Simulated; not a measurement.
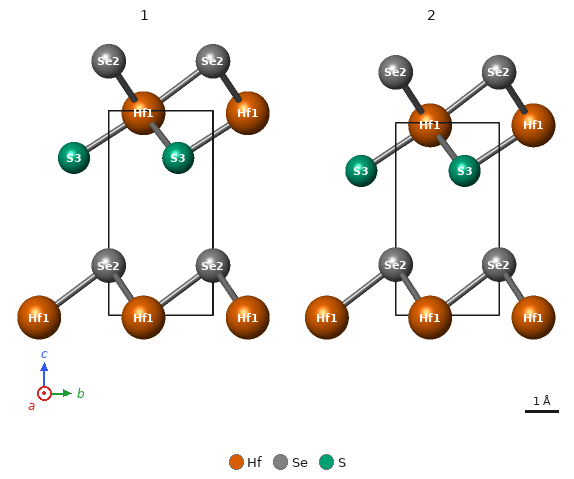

Two geometries of a crystal of HfSeS (set up in P3m1), drawn at one scale. One is the start of a relaxation, the other its converged end. The picture is a ball-and-stick view of the cell of the calculation, seen along the a axis.

The calculation used DFT PBE+D3(BJ), scalar-relativistic, plane waves, PAW. Settings: plane-wave cutoff 420 eV; k-point mesh 6 × 6 × 4; occupations gaussian; smearing width 0.02 eV; no spin polarisation; cell and atoms relaxed; force threshold 0.02 eV/Å; at most 70 steps.

Q: Which of the two is the end point?

A: Structure 2 is the relaxed one. After 3 accepted moves (5 points after the start) the energy has fallen by 12.7 meV per atom. The largest force component goes from 0.31 to 0.016 eV/Å. The pressure goes from −0.38 to −0.02 GPa. The line search rejected the trial step at point 1 of the run. At 1 point the geometry stayed and the basis and grid were re-selected for the new cell (energy shift of 0.2 meV per atom at most each time). The atom that moves furthest relative to the cell is Se2 (0.12 Å along +c). By element the largest moves are Se 0.12 Å, S 0.11 Å, Hf 0.01 Å. Cell: a = b 3.702 → 3.669 Å (−0.9 %), c 6.283 → 5.912 Å (−5.9 %). Volume −7.6 %. The space group stays P3m1 (No. 156). The run took 13 s on 2 threads of Intel(R) Xeon(R) Platinum 8488C (Sapphire Rapids), on a shared host, peak memory 0.45 GiB.
